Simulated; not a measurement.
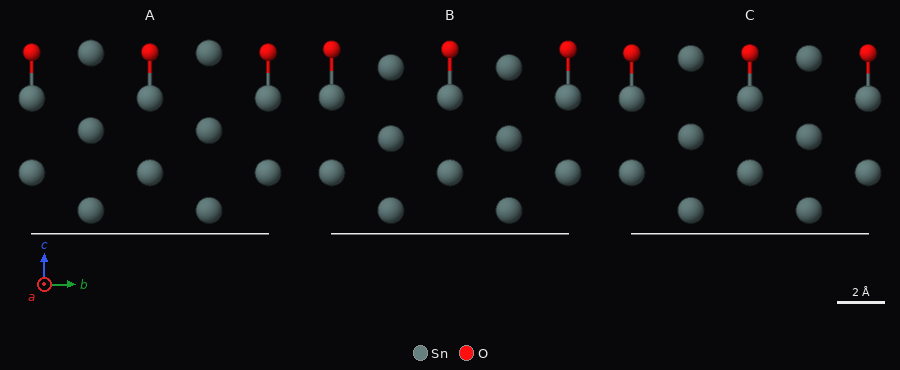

3 geometries from one constrained relaxation of a slab of composition Sn5O (cut from the I4/mmm phase), in shuffled order. Style: ball-and-stick. Shown: the 2 × 2 repeat of the cell, outlined in the plane, without the vacuum, along the a axis.

Case: O put over a Sn atom of a lower plane. The slab is the (1 0 0) face of Sn with O on it. 2 atoms are held fixed.

The calculation used DFT PBEsol, scalar-relativistic, plane waves, PAW. Settings: plane-wave cutoff 420 eV; k-point mesh 9 × 6 × 1; occupations gaussian; smearing width 0.1 eV; no spin polarisation; dipole correction; atoms relaxed in a fixed cell; force threshold 0.03 eV/Å; at most 70 steps.

Question: Put them in the order of the run, from the start to the converged end.

Answer: B, C, A. They are steps 0, 2, 4, at +0.430 eV per cell of the calculation, +54.6 meV per cell of the calculation relative to the last. Over 4 geometry steps the energy falls by 0.430 eV per cell of the calculation. Largest force component left free by the constraints: 1.7 eV/Å at the start, 0.017 eV/Å at the end. The largest move is that of a Sn atom, 0.62 Å along the normal (+c). By element the largest moves are Sn 0.62 Å, O 0.12 Å. The cell doesn't change. Near-neighbour distances that change, for instance: O–Sn 2.053 → 1.975 Å.

Limits of the set-up: the periodic images lie only 3.2 Å apart, so the values are limited by the cell's size.

The PBEsol relaxation behind this (6 atoms in its input) took 2.2 min of wall time on 2 threads of Arm Neoverse V2, with a peak memory of 0.73 GiB. The command was `dft run input.yaml --threads 2 --pin off --max-ram 5120MiB --backend cpu --events-out ev --progress --plain --runs-dir out`. The host was shared with other jobs. The program was a development build.
